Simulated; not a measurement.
Here is a crystal structure:

```
Ti O
1.0
     5.94632    0.00000    0.00000
     0.00000    6.57474    0.00000
     0.00000    0.00000    6.57480
Ti O
8 16
Direct
  0.50000 0.25000 0.25566
  0.00000 0.25000 0.24434
  0.25000 0.25000 0.75000
  0.25000 0.75000 0.25000
  0.00000 0.75000 0.75566
  0.50000 0.75000 0.74434
  0.75000 0.75000 0.25000
  0.75000 0.25000 0.75000
  0.24814 0.25000 0.05648
  0.50000 0.44345 0.75081
  0.25186 0.75000 0.55648
  0.00000 0.55655 0.25081
  0.50000 0.94345 0.24919
  0.00000 0.05655 0.74919
  0.24814 0.75000 0.94352
  0.25186 0.25000 0.44352
  0.74814 0.75000 0.55648
  0.00000 0.94345 0.25081
  0.75186 0.25000 0.05648
  0.50000 0.05655 0.75081
  0.00000 0.44345 0.74919
  0.50000 0.55655 0.24919
  0.74814 0.25000 0.44352
  0.75186 0.75000 0.94352
```

Question: Before looking at a picture, describe the arrangement of atoms.

Answer: The formula is TiO2. It belongs to space group Imma (No. 74) and has a body-centred orthorhombic lattice. The cell has 24 atoms, namely 8 Ti, 16 O. Each Ti is bonded to six O in a distorted octahedral arrangement at 1.92 to 2.02 Å. The coordination shell of O holds three Ti at 1.92 to 2.02 Å. Some metal-metal contacts may not be counted. The bonds build a three-dimensional framework.

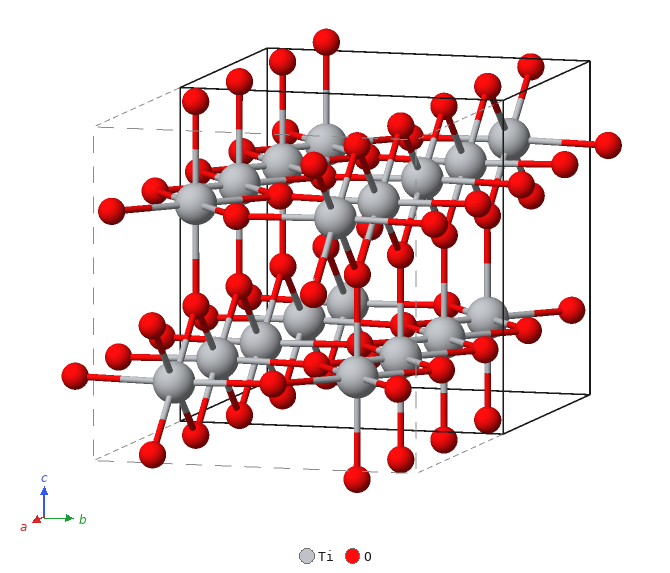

Ball-and-stick drawing of the structure, looking slightly off an axis. Solid lines give the conventional unit cell, repeated here 2×1×1 times. A few atoms beyond the faces are included. Colours: titanium light grey, oxygen red.

It goes back to a structure listed in the Materials Project. The atoms were relaxed in a fixed cell with the program, DFT LDA, scalar-relativistic, plane waves, PAW.

At this level of theory the run's own cell isn't at rest (stretched, at -13 GPa), so its distances can differ from those at equilibrium, the more so the softer the solid.

Cost: the LDA relaxation behind this (12 atoms in its input) needed 95 s (wall time) on 2 threads of Arm Neoverse V2, with a peak memory of 0.53 GiB. The command was `dft run input.yaml --threads 2 --pin off --max-ram 5120MiB --backend cpu --events-out ev --progress --plain --runs-dir out`. The host was shared, so the time is rough. The program was a development build.
